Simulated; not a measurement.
System: ZrW₂.

```yaml
crystal:
  lattice:
    - [7.41721, 0.00000, 0.00000]
    - [0.00000, 7.41721, 0.00000]
    - [0.00000, 0.00000, 7.41721]
  atoms:
    - { symbol: Zr, position: [0.50000, 0.00000, 0.00000] }
    - { symbol: Zr, position: [0.00000, 0.50000, 0.00000] }
    - { symbol: Zr, position: [0.00000, 0.00000, 0.50000] }
    - { symbol: Zr, position: [0.50000, 0.50000, 0.50000] }
    - { symbol: Zr, position: [0.75000, 0.25000, 0.25000] }
    - { symbol: Zr, position: [0.25000, 0.75000, 0.25000] }
    - { symbol: Zr, position: [0.25000, 0.25000, 0.75000] }
    - { symbol: Zr, position: [0.75000, 0.75000, 0.75000] }
    - { symbol: W, position: [0.12500, 0.12500, 0.12500] }
    - { symbol: W, position: [0.62500, 0.62500, 0.12500] }
    - { symbol: W, position: [0.62500, 0.12500, 0.62500] }
    - { symbol: W, position: [0.12500, 0.62500, 0.62500] }
    - { symbol: W, position: [0.12500, 0.37500, 0.37500] }
    - { symbol: W, position: [0.62500, 0.87500, 0.37500] }
    - { symbol: W, position: [0.62500, 0.37500, 0.87500] }
    - { symbol: W, position: [0.12500, 0.87500, 0.87500] }
    - { symbol: W, position: [0.37500, 0.37500, 0.12500] }
    - { symbol: W, position: [0.87500, 0.87500, 0.12500] }
    - { symbol: W, position: [0.87500, 0.37500, 0.62500] }
    - { symbol: W, position: [0.37500, 0.87500, 0.62500] }
    - { symbol: W, position: [0.37500, 0.12500, 0.37500] }
    - { symbol: W, position: [0.87500, 0.62500, 0.37500] }
    - { symbol: W, position: [0.87500, 0.12500, 0.87500] }
    - { symbol: W, position: [0.37500, 0.62500, 0.87500] }
```

Space group Fd-3m; changed on purpose from its base cell (volume × 0.91); computed pressure about 24 GPa in this cell.

Level of theory: DFT PBE, scalar-relativistic, plane waves, PAW.

Q: What will maps of the valence pseudo-density and electron localisation function show?

A: W–W (2.62 Å): ρ at the midpoint is about 0.49 e/Å³; the ELF is about 0.30 at the midpoint.
Zr–W (3.08 Å): ρ at the midpoint is about 0.24 e/Å³; the ELF is about 0.30 at the midpoint: no localised pair shows between them.
Zr–Zr (3.21 Å): ρ at the midpoint is about 0.15 e/Å³; the ELF is about 0.15 at the midpoint (no localised pair shows between them).

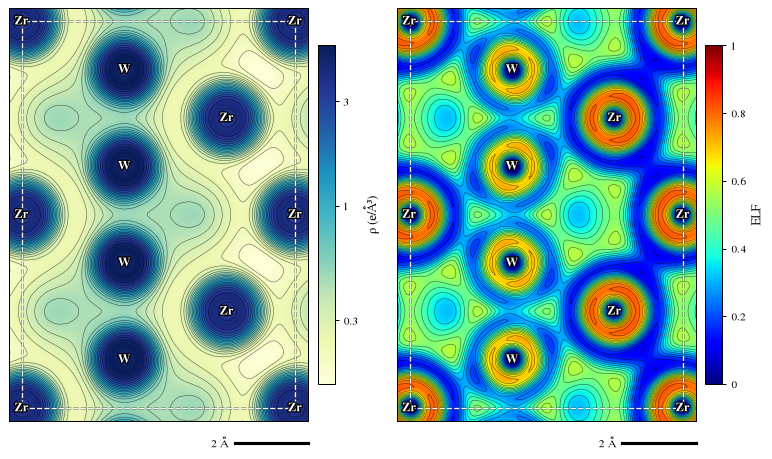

Computed valence pseudo-density and electron localisation function on the (101) plane of the conventional cell, in this order. 

Time and hardware: the PBE single point behind this (6 atoms in its input) took 10 s of wall time on one thread of Arm Neoverse V1. Launch command: `dft run input.yaml --threads 1 --pin off --max-ram 2560MiB --backend cpu --events-out ev --progress --plain --runs-dir out`. The host was shared with other jobs. The program was a development build.
